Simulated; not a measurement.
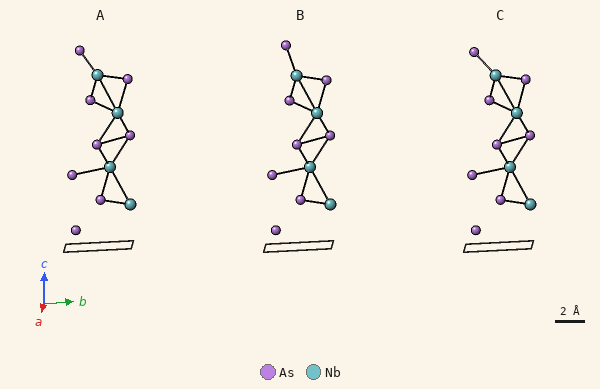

3 geometries from one constrained relaxation of a slab of composition NbAs$_{2}$ (cut from the C2/m phase), in shuffled order. Style: ball-and-stick. Shown: the cell of the calculation, outlined in the plane, without the vacuum, from a free direction.

Case: clean slab, lower half held. The slab is the (0 0 1) face of NbAs2. 6 atoms are held fixed.

Computed with an electronic-structure code, DFT PBEsol, scalar-relativistic, plane waves, PAW. (plane-wave cutoff 420 eV; k-point mesh 9 × 6 × 1; occupations gaussian; smearing width 0.1 eV; no spin polarisation; dipole correction; atoms relaxed in a fixed cell; force threshold 0.03 eV/Å; at most 70 steps)

Q: Put them in the order of the run, from the start to the converged end.

A: B, A, C. They are steps 0, 3, 8, at +0.396 eV per cell of the calculation, +0.113 eV per cell of the calculation relative to the last. The largest move is that of an As atom, 0.96 Å at 60° to the normal (−c side). Largest moves by element: As 0.96 Å, Nb 0.07 Å. The cell stays as it was. Among the contacts that change: As–Nb 4.266 → 3.361 Å, As–As 3.492 → 2.759 Å, Nb–Nb 3.014 → 3.053 Å, As–Nb 2.648 → 2.686 Å. New near contacts form, among them: As–Nb (4.27 → 3.36 Å). The energy falls by 0.396 eV per cell of the calculation in 8 geometry steps. Largest force component left free by the constraints: 0.62 eV/Å at the start, 0.01 eV/Å at the end. Cost: 7.1 min on 4 threads of Arm Neoverse V2, with other jobs on the host, peak memory 2 GiB.
